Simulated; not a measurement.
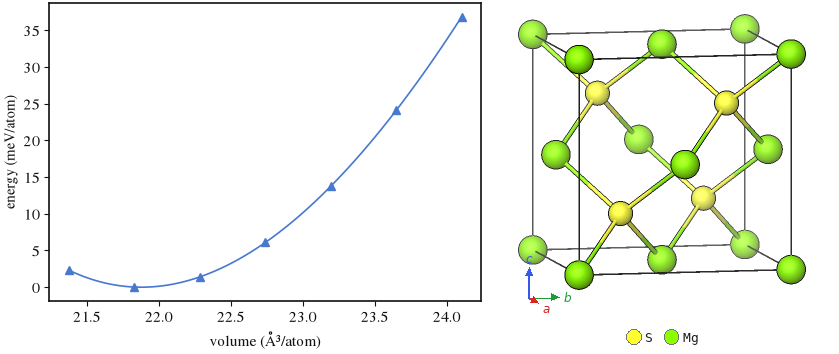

The plot gives the computed energy against volume for MgS, space group F-43m (No. 216). The conventional cell is drawn beside the plot.

Starting cell:
```cif
data_structure
_symmetry_space_group_name_H-M 'P 1'
_symmetry_Int_Tables_number 1
_cell_length_a 4.0066
_cell_length_b 4.0066
_cell_length_c 4.0066
_cell_angle_alpha 60.000
_cell_angle_beta 60.000
_cell_angle_gamma 60.000
_cell_volume 45.48
loop_
_atom_site_label
_atom_site_type_symbol
_atom_site_fract_x
_atom_site_fract_y
_atom_site_fract_z
_atom_site_occupancy
S1 S 0.25000 0.25000 0.25000 1
Mg1 Mg 0.00000 0.00000 0.00000 1
```

Computed with an electronic-structure code: plane-wave DFT, no spin polarisation; energies at scaled volumes of the given cell, shape and fractions fixed, counted from the fit's minimum, third-order Birch-Murnaghan fit. Level: LDA.

- k mesh: 8×8×8
- occupations: Fermi–Dirac
- smearing width: 0.05 eV
- potentials: built-in PAW
- wave cutoff: 420 eV
- density cutoff: 1680 eV

This calculation gives: equilibrium volume 21.88 Å³/atom and bulk modulus 61.5 GPa.

Now the level changes from LDA to PBEsol. What happens?

The equilibrium volume rises from 21.88 to 22.57 Å³/atom (+3.2 %) and the bulk modulus falls from 61.5 to 57.7 GPa (−6.2 %).

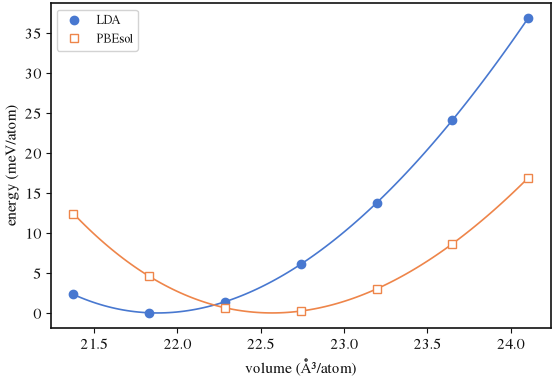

The two results together.

V0 and the bulk modulus come from third-order Birch–Murnaghan fits.

Wall-clock times with 2 atoms in the input: PBEsol single point (7 runs), 4.1 to 6.4 s each; LDA single point (7 runs), 4.3 to 6.3 s each; PBEsol equation of state, 34 s; LDA equation of state, 39 s. They ran on 2 threads of Intel Xeon at 2.5 GHz (Skylake/Cascade Lake). The times give a sense of scale, and aren't a controlled comparison. The hosts were shared with other jobs. The program was a development build.
